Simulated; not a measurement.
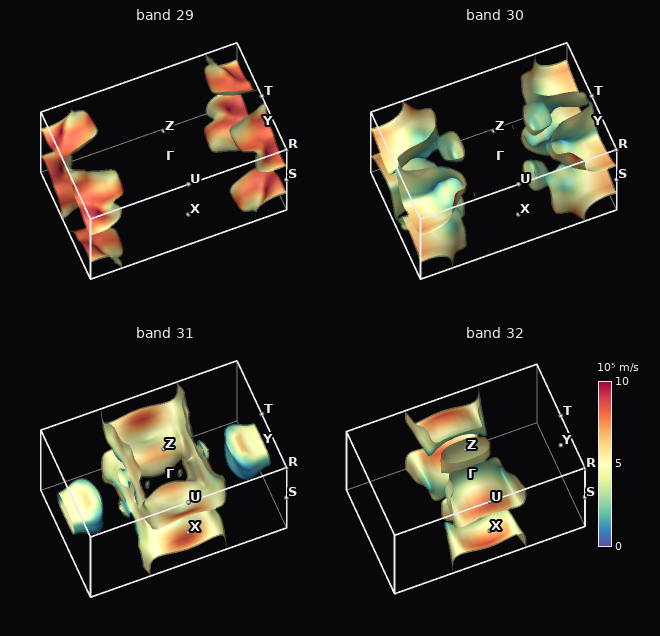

Fermi surface of NbRh in space group Pmma (the four sheets of greatest area among six bands), coloured by the Fermi speed.

These are results of an electronic-structure code, DFT PBE, scalar-relativistic, plane waves, PAW; levels and slopes on a dense k mesh at the converged density, not measurements. No spin polarisation. k mesh for the levels: 16×26×16. The geometry was not relaxed (residual pressure 10 GPa, largest force 0.7 eV/Å). Sheets, masses and frequencies are those of this strained cell.

How fast are the electrons on each sheet?

Band 29: 4.2 to 8.9 × 10⁵ m/s over most of the sheet, 6.5 × 10⁵ m/s on average over states. Band 30: 1.7 to 6.9 × 10⁵ m/s over most of the sheet, 3.6 × 10⁵ m/s on average over states. Band 31: 1.2 to 7.1 × 10⁵ m/s over most of the sheet, 3.7 × 10⁵ m/s on average over states. Band 32: 2.3 to 7.5 × 10⁵ m/s over most of the sheet, 4.3 × 10⁵ m/s on average over states.

Spin-orbit coupling is left out; with Nb and Rh it can split, shift or remove sheets.

Run time: the run behind this (4 atoms in its input) took 2.1 min (wall time) on one thread of Arm Neoverse V1, with a peak memory of 1.2 GiB. The command was `dft run input.yaml --threads 1 --pin off --max-ram 3072MiB --backend cpu --events-out ev --progress --plain --runs-dir out`. The host was shared, and the program was a development build.
